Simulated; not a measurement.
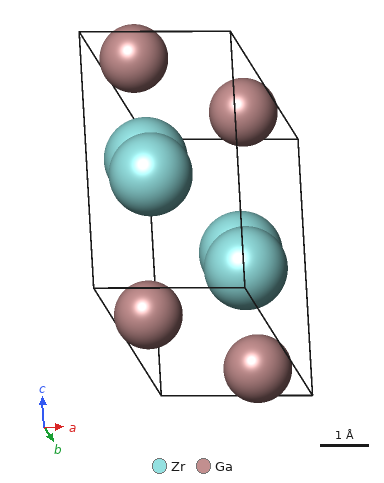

Shown here is a spheres-only view of the crystal, taken from a general direction. The simulation cell is outlined; an atom on or near a face, edge or corner is repeated at each equivalent position.

Full input:
```yaml
crystal:
  lattice:
    - [-3.4408686, 3.4408686, 2.54424415]
    - [3.4408686, -3.4408686, 2.54424415]
    - [3.4408686, 3.4408686, -2.54424415]
  atoms:
    - { symbol: Zr, position: [0.1349344945, 0.6349344945, 0.7698689891] }
    - { symbol: Zr, position: [0.6349344945, 0.8650655055, 0.5] }
    - { symbol: Zr, position: [0.8650655055, 0.3650655055, 0.2301310109] }
    - { symbol: Zr, position: [0.3650655055, 0.1349344945, 0.5] }
    - { symbol: Ga, position: [0.75, 0.75, 0.0] }
    - { symbol: Ga, position: [0.25, 0.25, 0.0] }
basis:
  ecutwfc: 420
kpoints:
  mp_grid: { grid: [8, 8, 8] }
hamiltonian:
  xc: pbe
scf:
  occupations: { method: gaussian, width: 0.1 }
output:
  forces: true
  stress: true
  eigenvalues: true
  write_density: true
  write_potential: true
  elf: true
  volumetric_format: npy
```
Run as:
```sh
dft run input.yaml --threads 1 --pin off --max-ram 1331MiB --backend cpu --events-out ev --progress --plain --runs-dir out
```

The calculation used DFT PBE, scalar-relativistic, plane waves, PAW, with an energy cutoff of 420 eV, an 8×8×8 k-point grid, Gaussian smearing of 0.1 eV, no spin polarisation.

**Does it come out as a metal, or with a gap?**

No gap: in this calculation bands cross the Fermi level.

**What is the pressure at this volume?**

The computed pressure is 3.8 GPa (compressed: it would expand). The stress isn't hydrostatic: its largest component is 8.9 GPa in size.

The starting point was a structure as deposited in the Crystallography Open Database. The cell was then strained or its atoms displaced on purpose. It was run through an electronic-structure code as a DFT input.

At this level of theory the cell isn't at rest (force components up to 1.8 eV/Å), so its distances can differ from those at equilibrium, the more so the softer the solid.

Timing: the PBE single point behind this (6 atoms in its input) took 14 s (wall time) on one thread (processor not recorded). The program was a development build.
